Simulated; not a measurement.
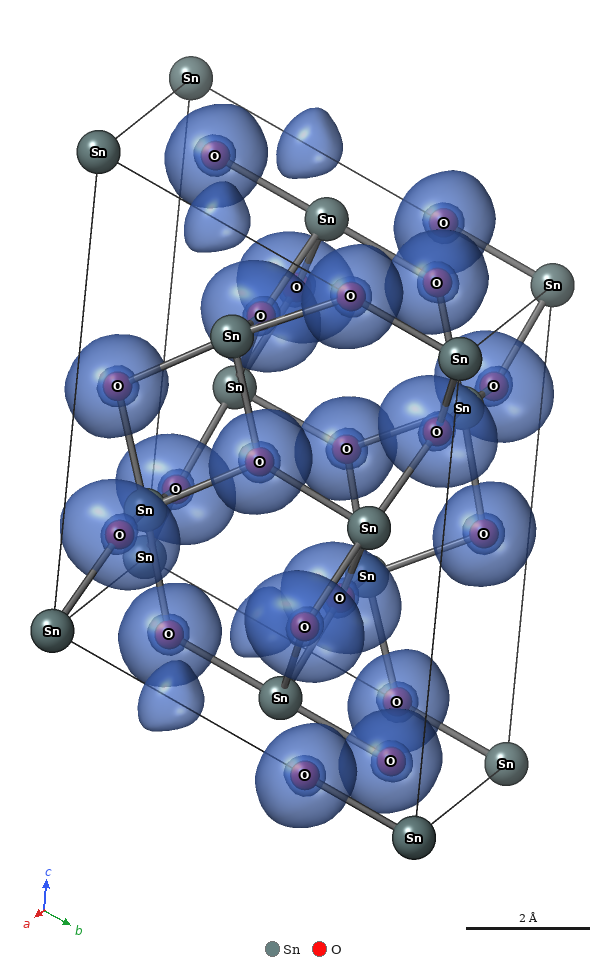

Sn8O15 (cell with a defect). Isosurface of the ELF at 0.65 (blue), seen slightly off an axis. Core shells and regions of very low density are left out. Sticks mark near contacts.

Theory: DFT PBE, scalar-relativistic, plane waves, PAW.

```xyz
23
Lattice="4.8265 -4.8284 0.0000 4.8265 4.8284 0.0000 -4.8265 0.0000 6.4763" Properties=species:S:1:pos:R:3 pbc="T T T"
Sn    2.3700    2.3738    1.5833
Sn    2.4282    2.4320    4.8501
Sn    2.4285   -2.3961    1.6232
Sn    2.3676   -2.4571    4.8909
Sn    4.8215   -0.0021    6.4747
Sn   -0.0122   -0.0094    3.2393
Sn    0.0097    0.0125    6.4745
Sn    4.8132   -0.0104    3.2339
O     1.4682    1.4726    3.2712
O     1.4874    1.4917    6.4749
O     1.4674   -3.3568    3.2007
O     3.8665    0.9039    1.6072
O     3.9449    0.9885    4.8586
O     3.9452   -3.8398    1.6146
O    -0.9591    0.9044    4.8657
O     5.7283   -0.9566    1.6073
O     0.9862    3.9503    4.8586
O     0.9864   -0.8778    1.6145
O     0.9023   -0.9556    4.8656
O     3.3667   -1.4586    6.4750
O     3.3340    3.3374    3.1876
O    -1.4745   -1.4734    6.4746
O     3.3332   -1.4920    3.2867
```

**Identify the bonds, lone pairs and shells in this picture.**

The surface consists of 15 regions wrapped around O (the valence shell of each) and one pocket between the atoms, centred on no nucleus (multi-centre or interstitial), counted in one cell of 23 atoms. Regions shared between cells count once. Profiles from the grid: Sn–O (2.06 Å): the ELF peaks at about 0.80 in the valence shell of O, 0.6 Å from its nucleus, and is about 0.25 at the midpoint: no shared electron pair shows on this line. Sn–O (2.10 Å): the ELF peaks at about 0.80 in the valence shell of O, 0.6 Å from its nucleus, and is about 0.25 at the midpoint: no shared electron pair shows on this line.

The PBE relaxation behind this (23 atoms in its input) took 56 s of wall time on 4 threads of Intel Xeon Platinum 8581C (Emerald Rapids), with a peak memory of 1.3 GiB. Launch command: `dft run input.yaml --threads 4 --pin off --max-ram 10240MiB --backend cpu --events-out ev --progress --plain --runs-dir out`. The host was shared, so the time is rough. The program was a development build.
